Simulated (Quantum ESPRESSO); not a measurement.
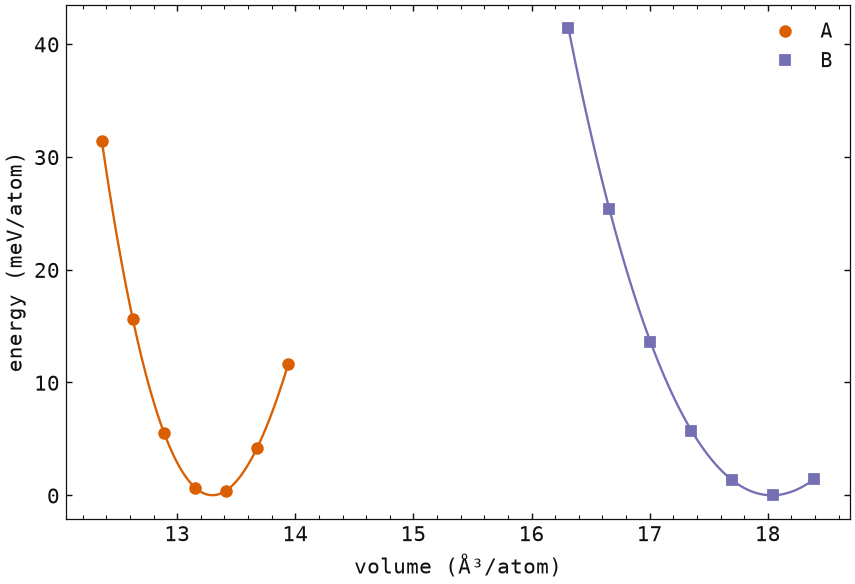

The figure compares two calculations of the energy against volume, each curve from its own zero. The first is for PbO₂, space group Fm-3m (No. 225).

The cell holds 3 atoms.

Computed with Quantum ESPRESSO 7.5: plane-wave DFT, no spin polarisation; energies at scaled volumes of the given cell, shape and fractions fixed, counted from the fit's minimum, third-order Birch-Murnaghan fit. Level: PBE.

```tsv
setting	value
k mesh	9×9×9
occupations	Fermi–Dirac
smearing width	0.05 eV
potentials	SSSP 1.3 efficiency PBE
wave cutoff	748.3 eV
density cutoff	5987 eV
```

In the second, O is replaced by F on all its sites, which gives PbF₂ in the same structure. The second calculation uses k mesh 8×8×8.

Which of A and B is the second calculation, and what did the change do?

B. The equilibrium volume rises from 13.30 to 18.03 Å³/atom (+36 %) and the bulk modulus falls from 132 to 67 GPa (−49 %).

For both, limits of the calculation: spin-orbit coupling left out, heavy elements.

V0 and the bulk modulus come from third-order Birch–Murnaghan fits.

Of two timed runs behind this (PBE equation of state; inputs of 3 atoms), the shorter needed 4.8 min of wall time and the longer 6 min, on one thread of Intel Xeon Platinum 8259CL (Skylake/Cascade Lake) or Intel Xeon Platinum 8375C (Ice Lake). Launch command: `OMP_NUM_THREADS=1 pw.x -in pw.in > pw.out`. The hosts were shared with other jobs.
